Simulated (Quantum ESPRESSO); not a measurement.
# Electronic-structure run of Al2O3 (part 1 of 3)

The run: band-structure run of Al2O3 (R-3c, 10 atoms in the cell). Method and program: Kohn-Sham DFT of a periodic cell, PBE, SG15 PBE 1.2, no spin polarisation (Quantum ESPRESSO 7.5).

The structure derives from an entry of the Crystallography Open Database.

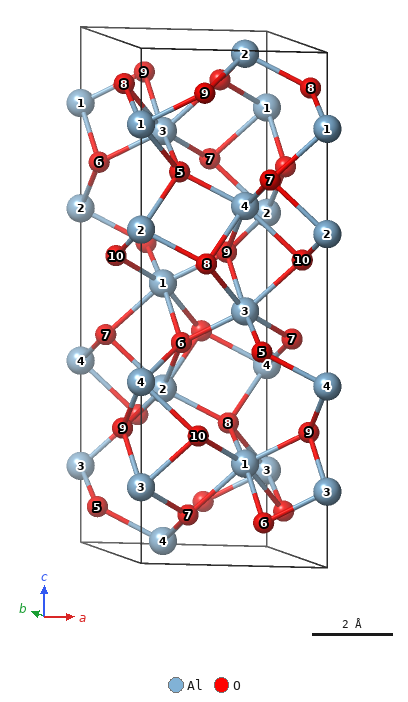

*The structure (ball-and-stick view of the cell 3 times as large as that of the calculation, set on its symmetry axes, seen slightly off an axis; atoms are numbered from 1 in the order of the input).*

Near neighbours in the crystal (not all of them lie inside the picture): Al has 6 O at 1.85 to 1.97 Å; O has 4 Al at 1.85 to 1.97 Å.

Key numbers:

```json
{"quantity": "outcome", "value": "converged"}
{"quantity": "space group (tolerance 0.01 Å)", "value": "R-3c (167)"}
{"quantity": "electrons treated", "value": "80"}
{"quantity": "free energy", "value": "−10158.9204 eV"}
{"quantity": "Fermi energy", "value": "14.329 eV"}
{"quantity": "gap on the k-point mesh", "value": "6.25 eV"}
{"quantity": "gap on the band path", "value": "6.25 eV"}
{"quantity": "pressure", "value": "4.31 GPa"}
{"quantity": "largest force (length of the vector)", "value": "0.021 eV/Å"}
{"quantity": "hardware", "value": "2 threads of Arm Neoverse V1, 24 GiB of memory available, shared host"}
{"quantity": "wall time", "value": "7.5 min (CPU time 15 min)"}
{"quantity": "peak memory", "value": "0.46 GiB"}
```

Input:
```
&CONTROL
  calculation = 'scf'
  prefix = 'pwscf'
  outdir = './tmp'
  pseudo_dir = './pseudo'
  tprnfor = .true.
  tstress = .true.
  disk_io = 'low'
/
&SYSTEM
  ibrav = 0
  nat = 10
  ntyp = 2
  ecutwfc = 75
  nbnd = 52
  occupations = 'smearing'
  smearing = 'fd'
  degauss = 0.00367493
/
&ELECTRONS
  conv_thr = 2d-09
  electron_maxstep = 120
  mixing_beta = 0.5
/
ATOMIC_SPECIES
Al    26.9815 Al_ONCV_PBE-1.2.upf
O     15.9990 O_ONCV_PBE-1.2.upf
CELL_PARAMETERS angstrom
   2.3802500000    1.3742379782    4.3318666667
  -2.3802500000    1.3742379782    4.3318666667
   0.0000000000   -2.7484759565    4.3318666667
ATOMIC_POSITIONS crystal
Al     0.8521600000    0.8521600000    0.8521600000
Al     0.6478400000    0.6478400000    0.6478400000
Al     0.1478400000    0.1478400000    0.1478400000
Al     0.3521600000    0.3521600000    0.3521600000
O      0.0566800000    0.7500000000    0.4433200000
O      0.7500000000    0.4433200000    0.0566800000
O      0.4433200000    0.0566800000    0.7500000000
O      0.9433200000    0.2500000000    0.5566800000
O      0.2500000000    0.5566800000    0.9433200000
O      0.5566800000    0.9433200000    0.2500000000
K_POINTS automatic
7 7 7 0 0 0
```

File bands.in:
```
&CONTROL
  calculation = 'bands'
  prefix = 'pwscf'
  outdir = './tmp'
  pseudo_dir = './pseudo'
  disk_io = 'low'
  verbosity = 'high'
/
&SYSTEM
  ibrav = 0
  nat = 10
  ntyp = 2
  ecutwfc = 75
  nbnd = 52
  occupations = 'smearing'
  smearing = 'fd'
  degauss = 0.00367493
/
&ELECTRONS
  conv_thr = 1d-08
  electron_maxstep = 120
  mixing_beta = 0.5
  diago_full_acc = .true.
/
ATOMIC_SPECIES
Al    26.9815 Al_ONCV_PBE-1.2.upf
O     15.9990 O_ONCV_PBE-1.2.upf
CELL_PARAMETERS angstrom
   2.3802500000    1.3742379782    4.3318666667
  -2.3802500000    1.3742379782    4.3318666667
   0.0000000000   -2.7484759565    4.3318666667
ATOMIC_POSITIONS crystal
Al     0.8521600000    0.8521600000    0.8521600000
Al     0.6478400000    0.6478400000    0.6478400000
Al     0.1478400000    0.1478400000    0.1478400000
Al     0.3521600000    0.3521600000    0.3521600000
O      0.0566800000    0.7500000000    0.4433200000
O      0.7500000000    0.4433200000    0.0566800000
O      0.4433200000    0.0566800000    0.7500000000
O      0.9433200000    0.2500000000    0.5566800000
O      0.2500000000    0.5566800000    0.9433200000
O      0.5566800000    0.9433200000    0.2500000000
K_POINTS crystal
60
 0.0000000000  0.0000000000  0.0000000000 1
 0.0625000000  0.0000000000  0.0000000000 1
 0.1250000000  0.0000000000  0.0000000000 1
 0.1875000000  0.0000000000  0.0000000000 1
 0.2500000000  0.0000000000  0.0000000000 1
 0.3125000000  0.0000000000  0.0000000000 1
 0.3750000000  0.0000000000  0.0000000000 1
 0.4375000000  0.0000000000  0.0000000000 1
 0.5000000000  0.0000000000  0.0000000000 1
 0.5000000000  0.0389600799 -0.0389600799 1
 0.5000000000  0.0779201598 -0.0779201598 1
 0.5000000000  0.1168802397 -0.1168802397 1
 0.5000000000  0.1558403196 -0.1558403196 1
 0.5000000000  0.1948003995 -0.1948003995 1
 0.5000000000  0.2337604794 -0.2337604794 1
 0.7662395206  0.5000000000  0.2337604794 1
 0.7282053033  0.5000000000  0.2717946967 1
 0.6901710861  0.5000000000  0.3098289139 1
 0.6521368689  0.5000000000  0.3478631311 1
 0.6141026517  0.5000000000  0.3858973483 1
 0.5760684344  0.5000000000  0.4239315656 1
 0.5380342172  0.5000000000  0.4619657828 1
 0.5000000000  0.5000000000  0.5000000000 1
 0.4285714286  0.4285714286  0.4285714286 1
 0.3571428571  0.3571428571  0.3571428571 1
 0.2857142857  0.2857142857  0.2857142857 1
 0.2142857143  0.2142857143  0.2142857143 1
 0.1428571429  0.1428571429  0.1428571429 1
 0.0714285714  0.0714285714  0.0714285714 1
 0.0000000000  0.0000000000  0.0000000000 1
 0.0366880240  0.0000000000 -0.0366880240 1
 0.0733760479  0.0000000000 -0.0733760479 1
 0.1100640719  0.0000000000 -0.1100640719 1
 0.1467520959  0.0000000000 -0.1467520959 1
 0.1834401199  0.0000000000 -0.1834401199 1
 0.2201281438  0.0000000000 -0.2201281438 1
 0.2568161678  0.0000000000 -0.2568161678 1
 0.2935041918  0.0000000000 -0.2935041918 1
 0.3301922157  0.0000000000 -0.3301922157 1
 0.3668802397  0.0000000000 -0.3668802397 1
 0.6331197603  0.3668802397  0.0000000000 1
 0.5887465069  0.4112534931  0.0000000000 1
 0.5443732534  0.4556267466  0.0000000000 1
 0.5000000000  0.5000000000  0.0000000000 1
 0.5665598801  0.5665598801  0.1168802397 1
 0.6331197603  0.6331197603  0.2337604794 1
 0.6141026517  0.6141026517  0.2717946967 1
 0.5950855431  0.5950855431  0.3098289139 1
 0.5760684344  0.5760684344  0.3478631311 1
 0.5570513258  0.5570513258  0.3858973483 1
 0.5380342172  0.5380342172  0.4239315656 1
 0.5190171086  0.5190171086  0.4619657828 1
 0.5000000000  0.5000000000  0.5000000000 1
 0.5000000000  0.0000000000  0.0000000000 1
 0.5443732534  0.0611467066  0.0611467066 1
 0.5887465069  0.1222934132  0.1222934132 1
 0.6331197603  0.1834401199  0.1834401199 1
 0.6774930137  0.2445868265  0.2445868265 1
 0.7218662671  0.3057335331  0.3057335331 1
 0.7662395206  0.3668802397  0.3668802397 1
```

Launch command:
```bash
OMP_NUM_THREADS=1 mpirun -n 2 pw.x -nk 2 -in pw.in > pw.out
OMP_NUM_THREADS=1 mpirun -n 2 pw.x -nk 2 -in bands.in > bands.out
```

Output:
```
This program is part of the open-source Quantum ESPRESSO suite
     for quantum simulation of materials; please cite
         "P. Giannozzi et al., J. Phys.:Condens. Matter 21 395502 (2009);
         "P. Giannozzi et al., J. Phys.:Condens. Matter 29 465901 (2017);
         "P. Giannozzi et al., J. Chem. Phys. 152 154105 (2020);
          URL
     in publications or presentations arising from this work. More details at

     Message from routine setup:
     using ibrav=0 with symmetry is DISCOURAGED, use correct ibrav instead

     K-points division:     npool     =       2
     Subspace diagonalization in iterative solution of the eigenvalue problem:
     a serial algorithm will be used

     G-vector sticks info
     --------------------
     sticks:   dense  smooth     PW     G-vecs:    dense   smooth      PW
     Sum        1839    1839    537                50313    50313    7993

     Using Slab Decomposition

     bravais-lattice index     =            0
     lattice parameter (alat)  =       9.6947  a.u.
     unit-cell volume          =     573.7299 (a.u.)^3
     number of atoms/cell      =           10
     number of atomic types    =            2
     number of electrons       =        80.00
     number of Kohn-Sham states=           52
     kinetic-energy cutoff     =      75.0000  Ry
     charge density cutoff     =     300.0000  Ry
     scf convergence threshold =      2.0E-09
     mixing beta               =       0.5000
     number of iterations used =            8  plain     mixing
     Exchange-correlation= PBE
                           (   1   4   3   4   0   0   0)

     celldm(1)=   9.694717  celldm(2)=   0.000000  celldm(3)=   0.000000
     celldm(4)=   0.000000  celldm(5)=   0.000000  celldm(6)=   0.000000

     crystal axes: (cart. coord. in units of alat)
               a(1) = (   0.463966   0.267871   0.844382 )
               a(2) = (  -0.463966   0.267871   0.844382 )
               a(3) = (   0.000000  -0.535742   0.844382 )

     reciprocal axes: (cart. coord. in units 2 pi/alat)
               b(1) = (  1.077665  0.622190  0.394766 )
               b(2) = ( -1.077665  0.622190  0.394766 )
               b(3) = (  0.000000 -1.244380  0.394766 )

     PseudoPot. # 1 for Al read from file:
     Al_ONCV_PBE-1.2.upf
     Pseudo is Norm-conserving, Zval = 11.0
     Generated using ONCVPSP code by D. R. Hamann
     Using radial grid of  602 points,  4 beta functions with:
                l(1) =   0
                l(2) =   0
                l(3) =   1
                l(4) =   1

     PseudoPot. # 2 for O  read from file:
     O_ONCV_PBE-1.2.upf
     Pseudo is Norm-conserving, Zval =  6.0
     Generated using ONCVPSP code by D. R. Hamann
     Using radial grid of  602 points,  4 beta functions with:
                l(1) =   0
                l(2) =   0
                l(3) =   1
                l(4) =   1

     atomic species   valence    mass     pseudopotential
     Al               11.00    26.98150     Al( 1.00)
     O                 6.00    15.99900     O ( 1.00)

     12 Sym. Ops., with inversion, found ( 6 have fractional translation)

   Cartesian axes

     site n.     atom                  positions (alat units)
         1        Al     tau(   1) = (   0.0000000  -0.0000000   2.1586450  )
         2        Al     tau(   2) = (   0.0000000  -0.0000000   1.6410728  )
         3        Al     tau(   3) = (  -0.0000000  -0.0000000   0.3745002  )
         4        Al     tau(   4) = (   0.0000000  -0.0000000   0.8920724  )
         5        O      tau(   5) = (  -0.3216770  -0.0214190   1.0554772  )
         6        O      tau(   6) = (   0.1422891   0.2892900   1.0554772  )
         7        O      tau(   7) = (   0.1793879  -0.2678710   1.0554772  )
         8        O      tau(   8) = (   0.3216770   0.0214190   1.4776680  )
         9        O      tau(   9) = (  -0.1422891  -0.2892900   1.4776680  )
        10        O      tau(  10) = (  -0.1793879   0.2678710   1.4776680  )

     number of k points=    44  Fermi-Dirac smearing, width (Ry)=  0.0037
                       cart. coord. in units 2pi/alat
        k(    1) = (   0.0000000   0.0000000   0.0000000), wk =   0.0058309
        k(    2) = (   0.0000000  -0.1777686   0.0563952), wk =   0.0349854
        k(    3) = (   0.0000000  -0.3555372   0.1127903), wk =   0.0349854
        k(    4) = (   0.0000000  -0.5333057   0.1691855), wk =   0.0349854
        k(    5) = (  -0.1539521  -0.0888843   0.1127903), wk =   0.0349854
        k(    6) = (  -0.1539521  -0.2666529   0.1691855), wk =   0.0699708
        k(    7) = (  -0.1539521  -0.4444215   0.2255807), wk =   0.0699708
        k(    8) = (  -0.1539521   0.6221900  -0.1127903), wk =   0.0699708
        k(    9) = (  -0.1539521   0.4444215  -0.0563952), wk =   0.0699708
        k(   10) = (  -0.1539521   0.2666529   0.0000000), wk =   0.0349854
        k(   11) = (  -0.3079042  -0.1777686   0.2255807), wk =   0.0349854
        k(   12) = (  -0.3079042  -0.3555372   0.2819758), wk =   0.0699708
        k(   13) = (  -0.3079042   0.7110743  -0.0563952), wk =   0.0699708
        k(   14) = (  -0.3079042   0.5333057   0.0000000), wk =   0.0349854
        k(   15) = (  -0.4618563  -0.2666529   0.3383710), wk =   0.0349854
        k(   16) = (  -0.4618563   0.7999586   0.0000000), wk =   0.0349854
        k(   17) = (   0.0000000   0.0000000   0.1691855), wk =   0.0116618
        k(   18) = (   0.0000000  -0.1777686   0.2255807), wk =   0.0349854
        k(   19) = (   0.0000000  -0.3555372   0.2819758), wk =   0.0349854
        k(   20) = (   0.0000000   0.7110743  -0.0563952), wk =   0.0349854
        k(   21) = (   0.0000000   0.5333057   0.0000000), wk =   0.0349854
        k(   22) = (   0.0000000   0.3555372   0.0563952), wk =   0.0349854
        k(   23) = (  -0.1539521  -0.0888843   0.2819758), wk =   0.0349854
        k(   24) = (  -0.1539521  -0.2666529   0.3383710), wk =   0.0699708
        k(   25) = (  -0.1539521   0.7999586   0.0000000), wk =   0.0699708
        k(   26) = (  -0.1539521   0.6221900   0.0563952), wk =   0.0699708
        k(   27) = (  -0.1539521   0.4444215   0.1127903), wk =   0.0699708
        k(   28) = (  -0.3079042  -0.1777686   0.3947662), wk =   0.0349854
        k(   29) = (  -0.3079042   0.8888429   0.0563952), wk =   0.0699708
        k(   30) = (  -0.3079042   0.7110743   0.1127903), wk =   0.0699708
        k(   31) = (  -0.3079042   0.5333057   0.1691855), wk =   0.0699708
        k(   32) = (   0.6158084   0.3555372  -0.2819758), wk =   0.0349854
        k(   33) = (   0.6158084   0.1777686  -0.2255807), wk =   0.0699708
        k(   34) = (   0.4618563   0.2666529  -0.1691855), wk =   0.0349854
        k(   35) = (   0.0000000   0.0000000   0.3383710), wk =   0.0116618
        k(   36) = (   0.0000000  -0.1777686   0.3947662), wk =   0.0349854
        k(   37) = (   0.0000000   0.8888429   0.0563952), wk =   0.0349854
        k(   38) = (   0.0000000   0.7110743   0.1127903), wk =   0.0349854
        k(   39) = (  -0.1539521  -0.0888843   0.4511613), wk =   0.0349854
        k(   40) = (  -0.1539521   0.9777272   0.1127903), wk =   0.0699708
        k(   41) = (  -0.1539521   0.7999586   0.1691855), wk =   0.0699708
        k(   42) = (   0.7697605   0.4444215  -0.2255807), wk =   0.0349854
        k(   43) = (  -0.0000000  -0.0000000   0.5075565), wk =   0.0116618
        k(   44) = (  -0.0000000   1.0666115   0.1691855), wk =   0.0349854

     Dense  grid:    50313 G-vectors     FFT dimensions: (  54,  54,  54)

     Initial potential from superposition of free atoms

     starting charge      79.6682, renormalised to      80.0000
     Starting wfcs are random

     Self-consistent Calculation

     iteration #  1     ecut=    75.00 Ry     beta= 0.50
     Davidson diagonalization with overlap
     ethr =  1.00E-02,  avg # of iterations = 10.9

     total energy              =    -746.21536250 Ry
     estimated scf accuracy    <       1.73329301 Ry

     iteration #  2     ecut=    75.00 Ry     beta= 0.50
     Davidson diagonalization with overlap
     ethr =  2.17E-03,  avg # of iterations =  2.0

     total energy              =    -746.65369711 Ry
     estimated scf accuracy    <       0.09871050 Ry

     iteration #  3     ecut=    75.00 Ry     beta= 0.50
     Davidson diagonalization with overlap
     ethr =  1.23E-04,  avg # of iterations =  6.0

     total energy              =    -746.66594729 Ry
     estimated scf accuracy    <       0.01208114 Ry

     iteration #  4     ecut=    75.00 Ry     beta= 0.50
     Davidson diagonalization with overlap
     ethr =  1.51E-05,  avg # of iterations =  5.8

     total energy              =    -746.66661013 Ry
     estimated scf accuracy    <       0.00096617 Ry

     iteration #  5     ecut=    75.00 Ry     beta= 0.50
     Davidson diagonalization with overlap
     ethr =  1.21E-06,  avg # of iterations =  5.1

     total energy              =    -746.66686454 Ry
     estimated scf accuracy    <       0.00006434 Ry

     iteration #  6     ecut=    75.00 Ry     beta= 0.50
     Davidson diagonalization with overlap
     ethr =  8.04E-08,  avg # of iterations =  2.0
```
